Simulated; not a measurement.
```cif
data_structure
_symmetry_space_group_name_H-M 'P 1'
_symmetry_Int_Tables_number 1
_cell_length_a 3.5357
_cell_length_b 3.5357
_cell_length_c 3.5357
_cell_angle_alpha 90.000
_cell_angle_beta 90.000
_cell_angle_gamma 90.000
_cell_volume 44.20
loop_
_atom_site_label
_atom_site_type_symbol
_atom_site_fract_x
_atom_site_fract_y
_atom_site_fract_z
_atom_site_occupancy
Fe1 Fe 0.00000 0.00000 0.00000 1
Co1 Co 0.50000 0.50000 0.00000 1
Co2 Co 0.50000 0.00000 0.50000 1
Co3 Co 0.00000 0.50000 0.50000 1
```

Space group Pm-3m; a cell that goes back to a database of computed crystals (as listed there, or changed since), not necessarily the ambient phase; computed pressure about −8 GPa in this cell; spin-polarised.

Computed with DFT PBEsol, scalar-relativistic, plane waves, PAW.

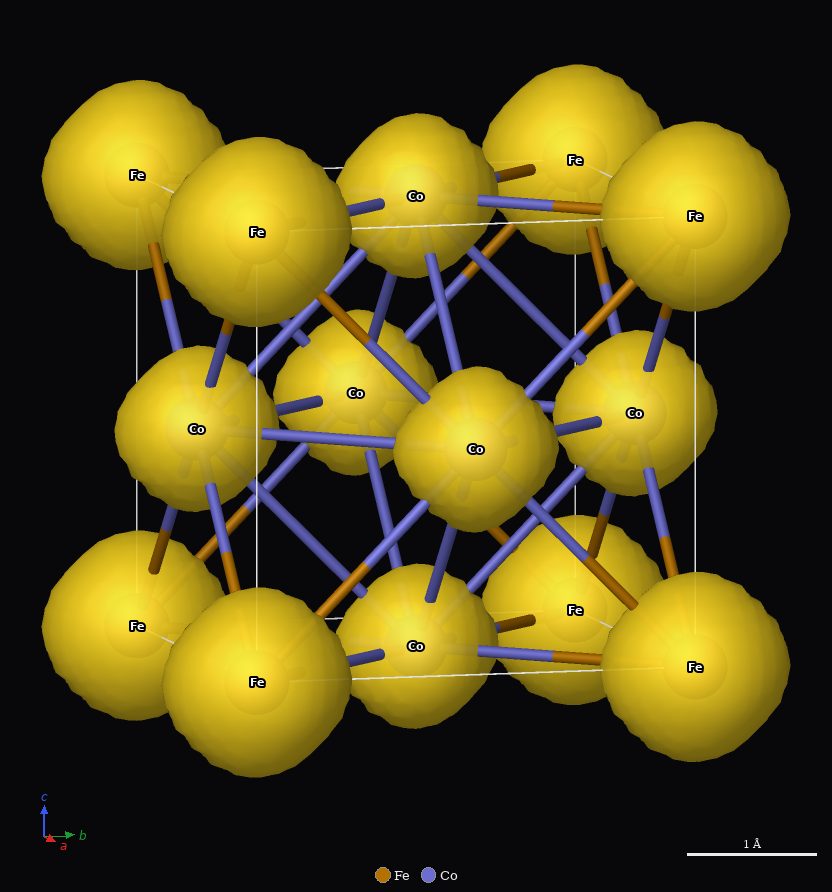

FeCo3. Isosurface of the spin density at +0.4 e/Å³ (yellow), seen slightly off an axis. Sticks mark near contacts.

In a PAW calculation such maps are meaningful between the atoms, not at the nuclei.

Which atoms carry the moments, and with what signs?

Answer. The largest spin moments sit on Fe: +2.6 μB; Co: +1.7 μB (×3) in one cell of 4 atoms: parallel main moments (a ferromagnetic arrangement) in this solution. The cell of the calculation (4 atoms) carries 7.4 μB of net spin moment.

Time and hardware: the PBEsol single point behind this (4 atoms in its input) needed 50 s on one thread of Intel Xeon 6975P-C (Granite Rapids), with a peak memory of 0.9 GiB. Command: `dft run input.yaml --threads 1 --pin off --max-ram 2560MiB --backend cpu --events-out ev --progress --plain --runs-dir out`. The host was shared, so the time is rough. The program was a development build.
